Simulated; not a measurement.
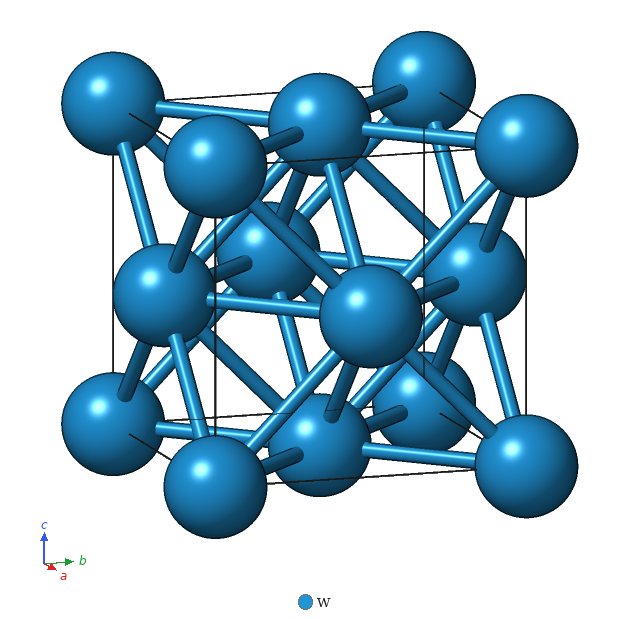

Shown here is a ball-and-stick view of the crystal, taken slightly off an axis. The frame is the conventional unit cell; atoms at its boundary are shown with their periodic copies.

W, face-centred cubic (Cu type), space group Fm-3m (No. 225), a = 4.037 Å, b = 4.037 Å, c = 4.037 Å, α = 90.00°, β = 90.00°, γ = 90.00°. The initial geometry was a structure as deposited in the Crystallography Open Database. Earlier steps of the study may have refined or changed the cell and positions. It was run through an electronic-structure code as a DFT input.

This one geometry was computed with an electronic-structure code (DFT, plane waves, PAW) at four levels of theory: r2SCAN, PBE, PBEsol and PBE with spin-orbit coupling.

> Which level gives the highest pressure at this volume, and what does that say about its equilibrium volume?

Highest: PBE with spin-orbit coupling (0.7 GPa), which points to the largest equilibrium volume. Lowest, with the smallest volume: PBEsol (-8.2 GPa). Levels within 0.5 GPa of each other can't be told apart.

> How does the band gap change with the level of theory?

All levels give a metal.

> Collect the results in a table.

| level | cutoff (eV) | k-mesh of the run's cell | gap (eV) | pressure (GPa) |
| --- | --- | --- | --- | --- |
| r2SCAN | 500 | 18×18×18 | metal | -4.4 |
| PBE | 420 | 18×18×18 | metal | 0.0 |
| PBEsol | 420 | 18×18×18 | metal | -8.2 |
| PBE with spin-orbit coupling | 420 | 18×18×18 | metal | 0.7 |

Gaps are taken on the k-mesh, the band path or extra points of each run.

Wall times: PBE single point, 7.8 s; PBEsol single point, 8.6 s; PBE single point with spin-orbit coupling, 13 s; r2SCAN single point, 16 s. They ran on one thread of Arm Neoverse V2. Launch command: `dft run input.yaml --threads 1 --pin off --max-ram 2560MiB --backend cpu --events-out ev --progress --plain --runs-dir out`. The times give a sense of scale, and aren't a controlled comparison. The hosts were shared, and the program was a development build.
